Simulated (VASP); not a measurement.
DyCu: space group Pm-3m (No. 221), a = 3.460 Å, b = 3.460 Å, c = 3.460 Å, α = 90.00°, β = 90.00°, γ = 90.00°. Origin: an entry of the Crystallography Open Database, as set up for an electronic-structure calculation. Forms under 0.4 % of the area are left out.

Estimate the growth shape by the BFDH rule (face distance proportional to 1/d, absences counted).

Answer. The forms computed, by share of the surface:

```tsv
form	faces	d (Å)	share of area (%)
{100}	6	3.460	100.0
```

The crystal is roughly equant (blocky). Widths along a, b and c stand as 1.00 : 1.00 : 1.00.

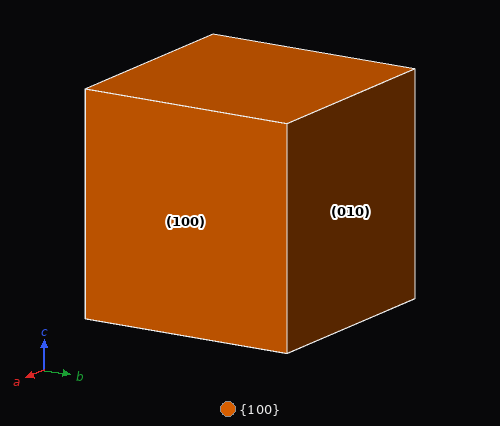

The computed shape, faces indexed. The rule is geometric and ignores bonding and growth conditions.

Time and hardware: the PBE single point behind this (2 atoms in its input) took 5.4 min on one MPI rank of AMD EPYC 7571. The command was `mpirun -np 1 vasp_std > vasp.out`. The host was shared with other jobs.
